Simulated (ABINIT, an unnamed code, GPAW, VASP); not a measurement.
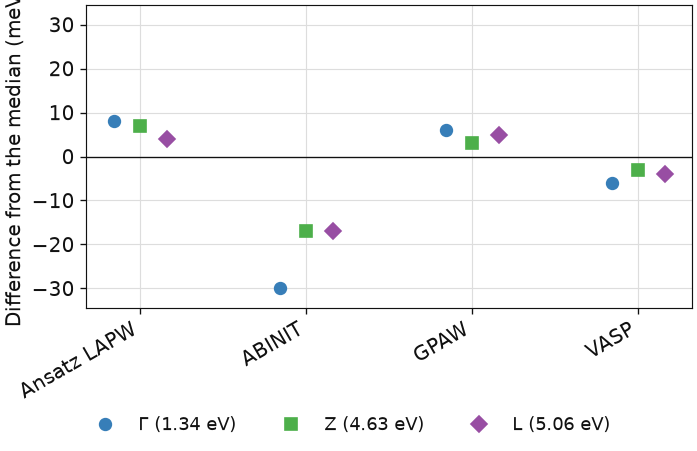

Direct gap at each named k point, for corundum-type In₂O₃, space group R-3c, 10 atoms in the primitive cell; a = 5.487 Å, c = 14.510 Å (hexagonal axes). Four programs ran PBE (no spin polarisation, no spin-orbit coupling) on the same cell and 6×6×6 k mesh. The plot shows each result less the median of the plane-wave and all-electron runs, which the legend gives. In reduced coordinates of the cell that was run, Z is (0.5, 0.5, 0.5) and L is (0.5, 0, 0). The cell is at 8 GPa in ABINIT.

**What spread should one expect between these programs?**

The plane-wave and all-electron programs (ABINIT, unnamed-code LAPW, VASP and GPAW) agree within 39 meV at these points.

| program | kind | valence electrons | Γ (eV) | Z (eV) | L (eV) |
| --- | --- | --- | --- | --- | --- |
| unnamed-code LAPW | all-electron | – | 1.350 | 4.637 | 5.063 |
| ABINIT | plane waves | 88 | 1.312 | 4.613 | 5.042 |
| GPAW | plane waves | 88 | 1.348 | 4.633 | 5.064 |
| VASP | plane waves | 88 | 1.336 | 4.627 | 5.055 |

Settings. all-electron LAPW, Fermi-Dirac smearing of 0.05 eV (unnamed code). JTH PAW PBE v2.0, 626 eV cutoff, Fermi-Dirac smearing of 0.05 eV (ABINIT). GPAW PAW data sets (gpaw-data 1.2.1), 800 eV cutoff, Fermi-Dirac smearing of 0.05 eV (GPAW 26.7.0). VASP PAW PBE potentials, release 64 (In_d, O), 520 eV cutoff, Fermi-Dirac smearing of 0.05 eV (VASP).

LDA, GGA and most meta-GGA functionals understate gaps. The usual form of In2O3 is bixbyite.

Time and hardware:

- ABINIT: 1 thread of an Intel Xeon Platinum 8259CL (Skylake/Cascade Lake), started by `abinit run.abi > log 2>&1`.
- unnamed code: 29 s of wall time on 8 threads of an Intel Xeon Platinum 8488C (Sapphire Rapids), started by `dft run input.yaml --threads 8 --pin off --max-ram 24576MiB --backend cpu --events-out ev --progress --plain --runs-dir out`.
- VASP: 1 core of an Intel Xeon 6975P-C (Granite Rapids), started by `mpirun -np 1 vasp_std > vasp.out`.
- GPAW: 1 thread of an AMD EPYC 7R43 (Zen 3), started by `OMP_NUM_THREADS=1 python run.py`.

Each run was timed once on a host shared with other jobs, which can slow it. A time includes anything else that the run computed. The unnamed code was a development build.
